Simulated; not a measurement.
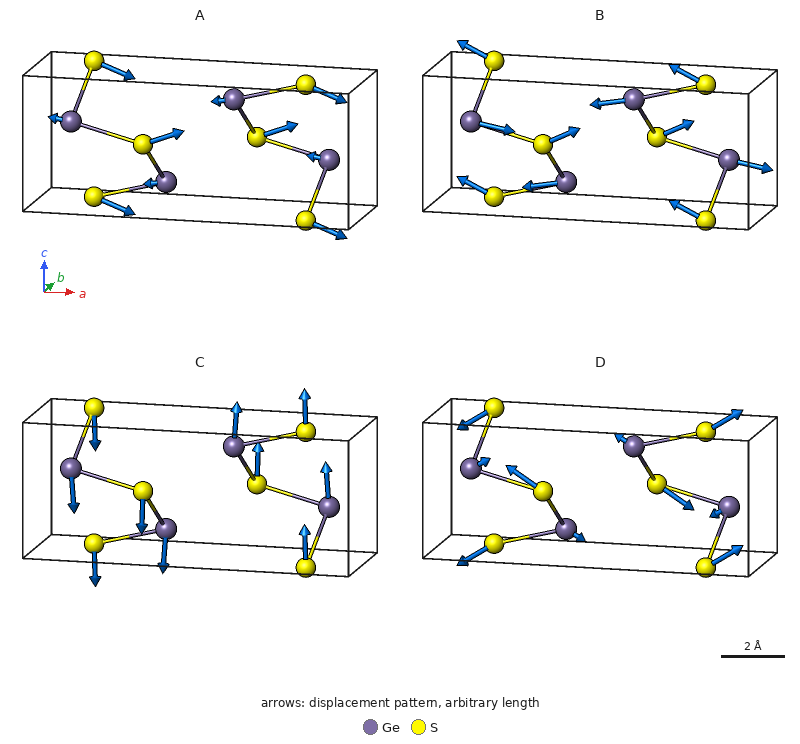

Four optical modes of solid GeS at the zone centre, in no order. The blue arrows are the displacements of the atoms (eigenvector over the root of the mass), of arbitrary overall length and sign. Style: ball-and-stick. Shown: the cell of the calculation, slightly off an axis.

Method: DFT PBE, scalar-relativistic, plane waves, PAW. Set-up: plane-wave cutoff 420 eV; k-point mesh 4 × 8 × 6; occupations fixed; no spin polarisation.

Frequencies are those without the non-analytic (LO–TO) term.

**Order them from the lowest to the highest frequency (imaginary ones first).**

C (38 cm⁻¹), B (103 cm⁻¹), A (244 cm⁻¹), D (321 cm⁻¹). C, A_g: Whole layers move rigidly against one another; the kinetic energy is shared as Ge 71 %, S 29 %. B, B₁u: It mainly bends the Ge–S bonds; the kinetic energy is shared as Ge 73 %, S 27 %. A, B₃u: It stretches the shortest Ge–S bonds (2.46 Å); the kinetic energy is shared as S 72 %, Ge 28 %. D, B₂g: Atoms of one kind move against one another, with no net shift of any sublattice; it stretches the shortest Ge–S bonds (2.46 Å); the kinetic energy is shared as S 74 %, Ge 26 %.

Time and hardware: the PBE phonon run behind this took 22 min of wall time on one thread of AMD EPYC 9R45 (Zen 5), with a peak memory of 2.4 GiB. The command was `dft run input.yaml --threads 1 --pin off --max-ram 2560MiB --backend cpu --events-out ev --progress --plain --runs-dir out`. The host was shared with other jobs. The program was a development build.
